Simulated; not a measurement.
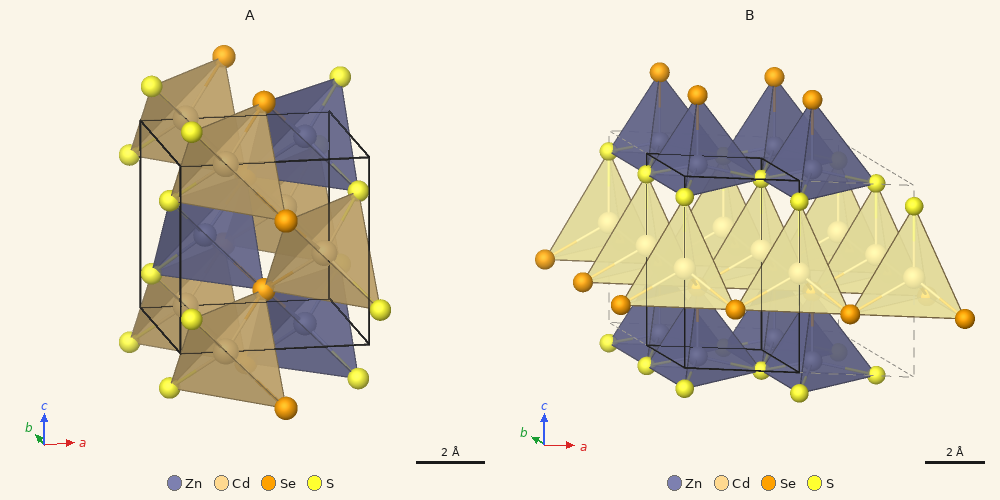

Two structures of ZnCdSeS, each relaxed to rest (conventional cells in solid outline, small ones repeated, not to one scale). Method: DFT PBEsol, scalar-relativistic, plane waves, PAW, without spin polarisation.

Identify the two structures.

A: 8 atoms a cell on a primitive orthorhombic lattice, P222_1. B: 4 atoms a cell on a primitive hexagonal lattice, P3m1.

Compare their energies: which is lower?

A is lower, by 38 meV/atom at this level of theory (energies at zero smearing). Volumes: A 23.4, B 23.4 Å³/atom.

Time and hardware: of two timed runs behind this (PBEsol cell relaxation), the shorter took 2.8 min of wall time and the longer 9.8 min, on one thread of AMD EPYC 7R43 (Zen 3) or Arm Neoverse V2. Shared hosts; development build.
